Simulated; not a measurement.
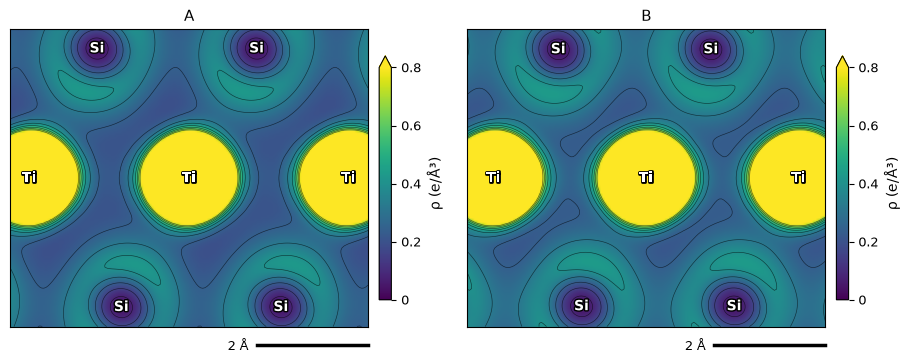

TiSi. The valence pseudo-density of two cells that differ in size and shape, on the (011̄) plane of each (indices in the axes of the calculation cell), at one length scale and on one colour scale; one has 14.0 and the other 15.1 Å³ an atom.

Space group Cmmm; a cell that goes back to a database of computed crystals (as listed there, or changed since), not necessarily the ambient phase; computed without spin polarisation.

All numbers below come from DFT PBEsol, scalar-relativistic, plane waves, PAW.

Core electrons are frozen (PAW), and the valence fields are smoothed inside the atomic spheres.

The larger cell:

```xyz
2
Lattice="1.8707 -2.1812 0.0000 1.8707 2.1812 0.0000 0.0000 0.0000 3.6898" Properties=species:S:1:pos:R:3 pbc="T T T"
Ti    1.8707    0.0000    0.0000
Si    0.0000    0.0000    1.8449
```

The smaller cell: a = 2.748 Å, b = 2.748 Å, c = 3.747 Å, α = 90.00°, β = 90.00°, γ = 98.76°.

Question: Which is the denser cell? Describe the effect of the change.

Answer: Panel B is the smaller cell, by 7 % in volume. From the larger cell to the smaller, the shortest Ti–Si contact goes from 2.63 to 2.59 Å; Ti–Ti goes from 2.87 to 2.75 Å, and the density at its midpoint from 0.22 to 0.26 e/Å³; the pressure goes from −7 to 2.1 GPa.

Of two timed runs behind this (PBEsol single point; inputs of 2 atoms), the shorter needed 7.9 s of wall time and the longer 8.3 s, on one thread of Intel Xeon 6975P-C (Granite Rapids). Launch command: `dft run input.yaml --threads 1 --pin off --max-ram 2560MiB --backend cpu --events-out ev --progress --plain --runs-dir out`. The hosts were shared, and the program was a development build.
